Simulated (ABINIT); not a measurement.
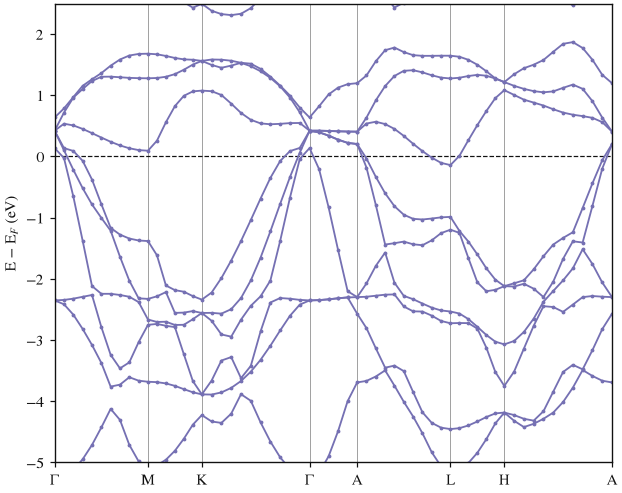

Band structure of CdI2-type TiSe₂, space group P-3m1, 3 atoms in the cell (a = 3.536 Å, c = 6.004 Å (hexagonal axes)). ABINIT 10.8.3 (patched build); BLYP, JTH PAW PBE v2.0, no spin polarisation, no spin-orbit coupling, 9×9×5 k mesh, 408 eV cutoff, Fermi-Dirac smearing of 0.05 eV. Energies are counted from the Fermi level. The path runs straight from each named point to the next.

A metal: 4 bands cross the Fermi level along this path. At H the nearest levels lie 2.12 eV below and 1.08 eV above the Fermi level.

The PAW data sets were made with another functional. Spin-orbit coupling is left out, which matters for Se. The cell is at 6 GPa in this functional. Bands are joined in order of energy, so crossings between the computed points show as kinks or gaps.

Run time: the BLYP band structure behind this (3 atoms in its input) took 69 s of wall time on one thread of Arm Neoverse V1. Command: `abinit run.abi > log 2>&1`. The host was shared with other jobs, which can slow a run.
